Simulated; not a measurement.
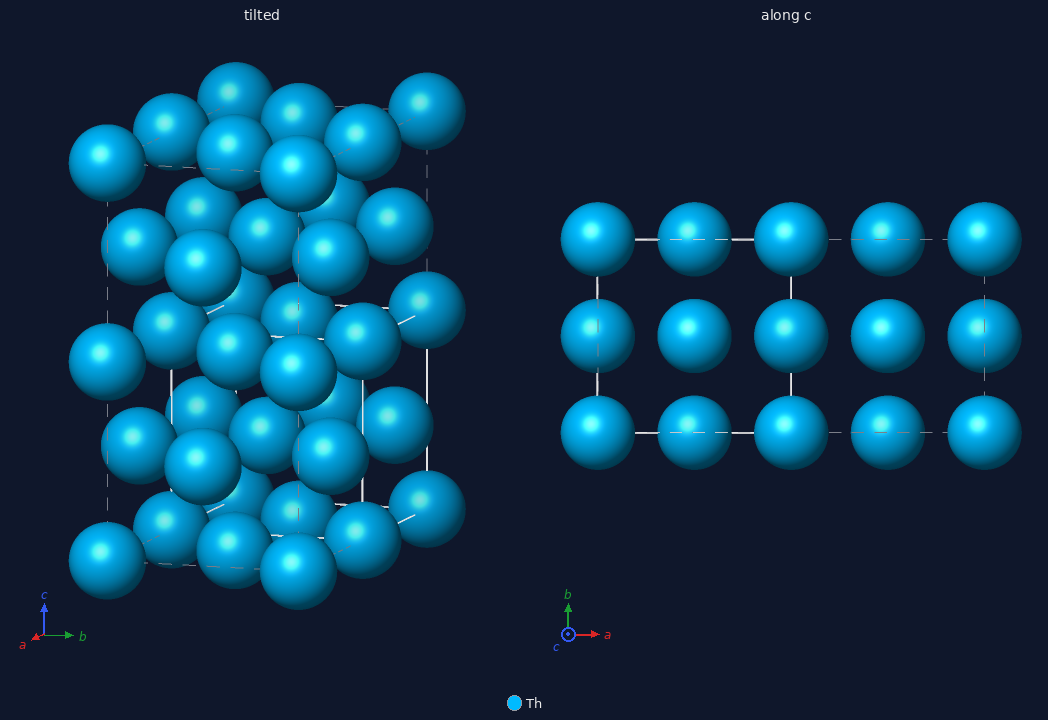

A spheres-only rendering, viewed slightly off an axis and along the c axis. A 2×1×2 array of cells is drawn; the conventional unit cell has the solid edges. Cell: a = 5.033 Å, b = 5.033 Å, c = 5.033 Å, α = 90.00°, β = 90.00°, γ = 90.00°.

- The element is thorium.
- The atoms follow space group Fm-3m (No. 225); the Bravais lattice is face-centred cubic.
- Among the common structure types it is face-centred cubic (Cu type).
- The cell holds four atoms.
- Each Th is bonded to twelve Th in a cuboctahedral arrangement at about 3.6 Å.

The model was built from a structure as deposited in the Crystallography Open Database. The cell was then strained or its atoms displaced on purpose. A calculation with the program used it as input.

Run time: the run behind this needed 7.5 s on one thread (processor not recorded). The program was a development build.
